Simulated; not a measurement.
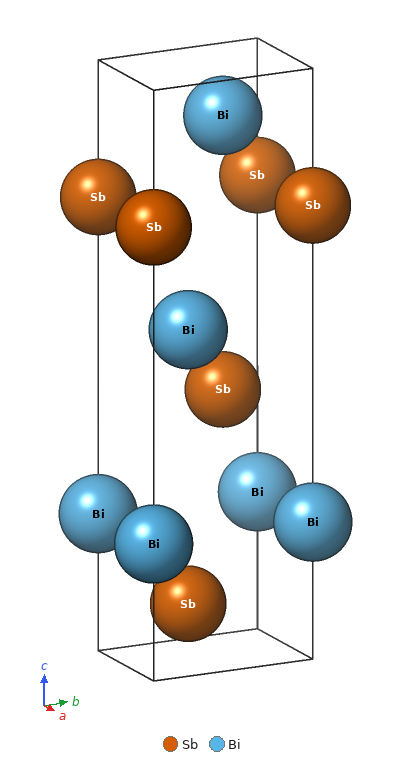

View slightly off an axis, drawn as a spheres-only model. The lines enclose the conventional unit cell; boundary atoms appear with their images.

Q: Count the atoms and give the formula.

A: BiSb. The cell holds 3 Bi, 3 Sb, counting shared atoms by their share.

Q: Which Bravais lattice does it have?

A: Rhombohedral (trigonal R) lattice; the crystal system is trigonal.

Q: What space-group symmetry does the structure have?

A: R3m (No. 160), with Sb on 3a and Bi on 3a.

Provenance: a structure listed in the Materials Project. Earlier steps of the study may have refined or changed the cell and positions. The program was used for an electronic-structure calculation on it.

Run time: the PBE single point behind this (2 atoms in its input) needed 3.5 s (wall time) on one thread of Arm Neoverse V2, with a peak memory of 0.35 GiB. The host was shared with other jobs. The program was a development build.
